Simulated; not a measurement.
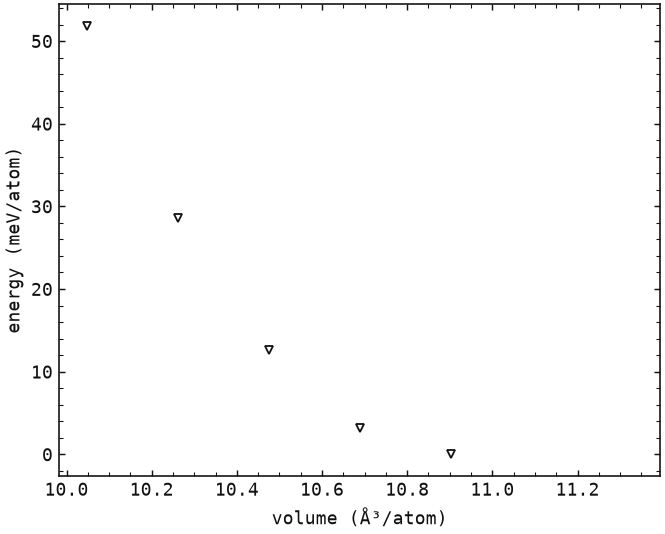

The figure shows the energy against volume for Co, space group P6_3/mmc (No. 194).

Cell as given: a = 2.471 Å, b = 2.471 Å, c = 8.088 Å, α = 90.00°, β = 90.00°, γ = 120.00°; 4 atoms.

Method: plane-wave DFT, collinear spins; energies at scaled volumes of the given cell, shape and fractions fixed, counted from the fit's minimum, third-order Birch-Murnaghan fit. Level: PBE, collinear spin.

k mesh 12×12×4; occupations Fermi–Dirac; smearing width 0.05 eV; potentials SPMS NC; wave cutoff 843.6 eV; density cutoff 3374 eV.

The points at volume 11.12 Å³/atom and 11.33 Å³/atom are left out of the plot. What values does the calculation give there?

```tsv
volume (Å³/atom)	energy (meV/atom)
11.12	2.29
11.33	9.48
```

Keep in mind: the atomic fractions, and in a volume scan the shape, are frozen while scaling, which makes layered, chain and framework solids too stiff.

Timing: the PBE equation of state behind this (4 atoms in its input) took 2.6 min of wall time on 2 threads of Arm Neoverse V1. The host was shared with other jobs. The program was a development build.
